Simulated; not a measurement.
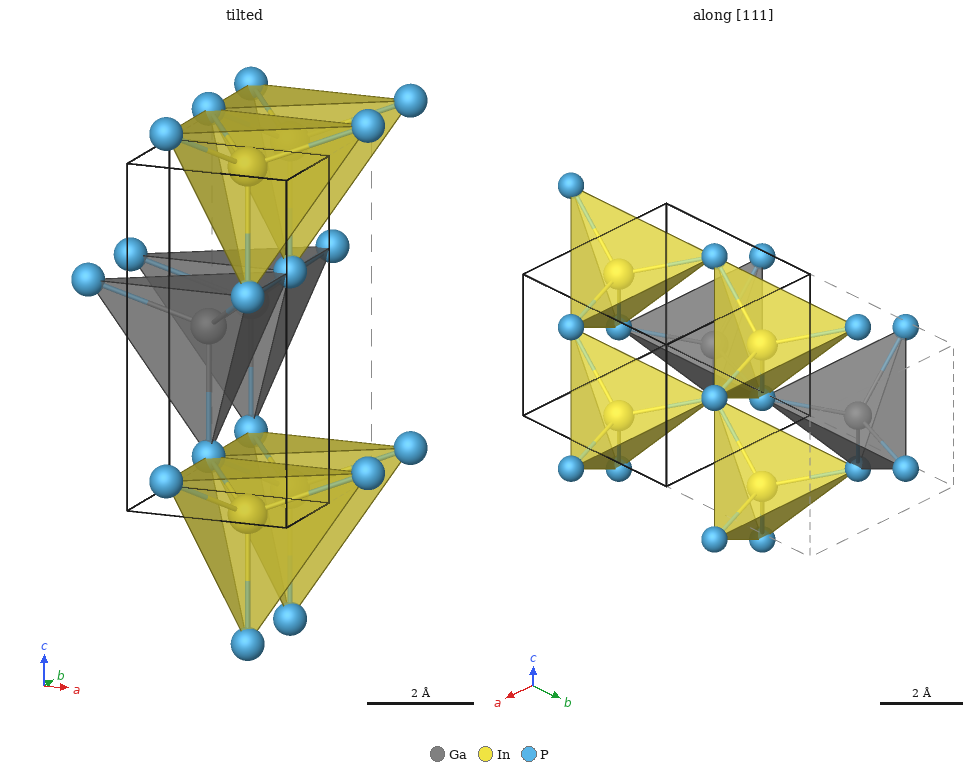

A polyhedral rendering, viewed slightly off an axis and along [111]. The drawing covers 1×2×1 cells, and the solid lines enclose one conventional unit cell. A few atoms beyond the faces are included.

What structure is drawn here?

- The stoichiometry is InGaP2.
- The structure has P3m1 (No. 156) symmetry and a primitive hexagonal lattice.
- The cell comprises 1 formula unit: 1 In, 1 Ga, 2 P.
- The polyhedra are GaP4 tetrahedra and InP4 tetrahedra; they share corners.
- Each Ga atom is coordinated by four P in a tetrahedral arrangement at about 2.5 Å. Each In atom has four P in a tetrahedral arrangement at about 2.5 Å around it. P takes two kinds of site: 1b with three In and one Ga in a tetrahedral arrangement (about 2.5 Å to In, 2.5 Å to Ga); 1c with three Ga and one In in a tetrahedral arrangement (about 2.5 Å to Ga, 2.5 Å to In).
- The bonds build a three-dimensional framework.

The cell started as a structure listed in the Materials Project, with elements exchanged, so it need not be a known form of the compound. Earlier steps of the study may have refined or changed the cell and positions. It was set up as input for a calculation with the program.

The PBE cell relaxation behind this (8 atoms in its input) was stopped at its time limit after 9.1 min of wall time on one thread of Arm Neoverse V2, with a peak memory of 0.92 GiB. Command: `dft run input.yaml --threads 1 --pin off --max-ram 2560MiB --backend cpu --events-out ev --progress --plain --runs-dir out`. The host was shared, so the time is rough. The program was a development build.
